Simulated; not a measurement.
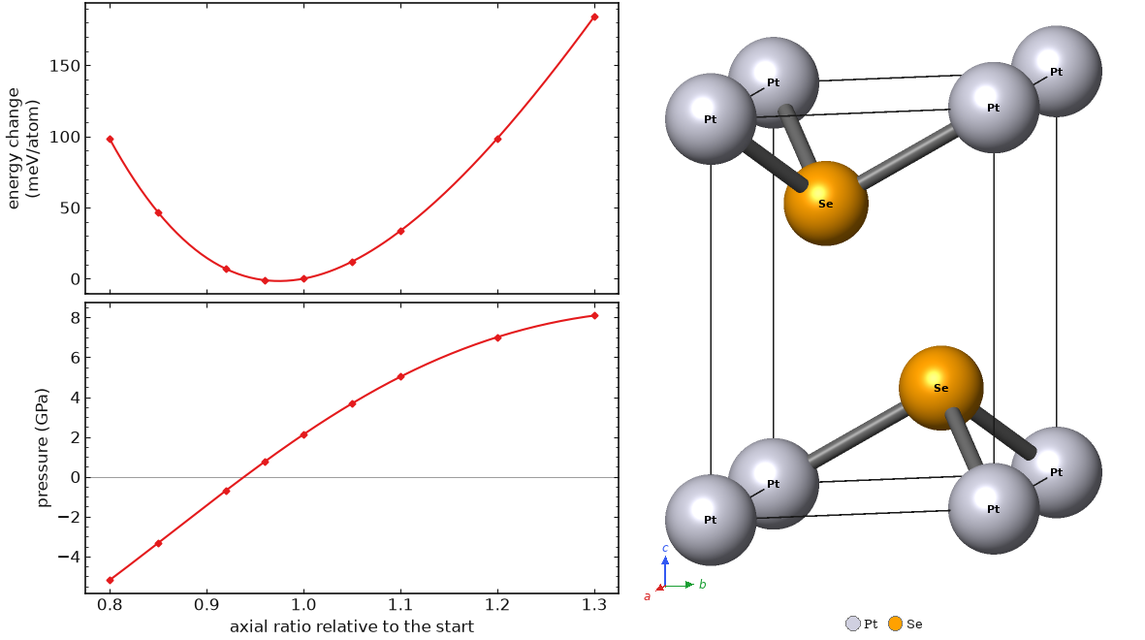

Plotted: energy change and pressure against relative axial ratio for PtSe₂, space group P-3m1 (No. 164). The cell is drawn beside the plot.

Starting cell:
```yaml
crystal:
  lattice:
    - [3.72400, 0.00000, 0.00000]
    - [-1.86200, 3.22508, 0.00000]
    - [0.00000, 0.00000, 5.06200]
  atoms:
    - { symbol: Pt, position: [0.00000, 0.00000, 0.00000] }
    - { symbol: Se, position: [0.33333, 0.66667, 0.25000] }
    - { symbol: Se, position: [0.66667, 0.33333, 0.75000] }
```

Computed with an electronic-structure code: deformation of a crystal at fixed volume, lengths along the axis scaled against those across it, fractional coordinates fixed, by plane-wave density functional theory with PAW datasets, free energies less that of the undisturbed cell, pressure positive in compression; scalar-relativistic. Level: PBEsol, no spin polarisation.

wave cutoff 420 eV; k mesh 18×18×10; occupations Gaussian; smearing width 0.15 eV; k shift (0, 0, 0) (mesh steps); start as given; path axial; axis direction (0, 0, 1) (Cartesian unit vector).

**Where is the energy change lowest, and are there other minima?**

The lowest computed point is at relative axial ratio 0.96 (−1 meV/atom), in a single well.

**Read off the course of the pressure.**

It rises from −5.2 GPa at relative axial ratio 0.80 to 8.1 GPa at 1.30, and changes sign near 0.94.

Caveats: reference crystal is not relaxed; the atomic fractions, and in a volume scan the shape, are frozen while scaling, which makes layered, chain and framework solids too stiff.

Run times: 9 of the runs behind this (PBEsol single point; inputs of 3 atoms) took 12 to 18 s of wall time each (median 12 s), on one thread of Intel Xeon 6975P-C (Granite Rapids). Launch command: `dft run input.yaml --threads 1 --pin off --max-ram 2560MiB --backend cpu --events-out ev --progress --plain --runs-dir out`. The hosts were shared, and the program was a development build.
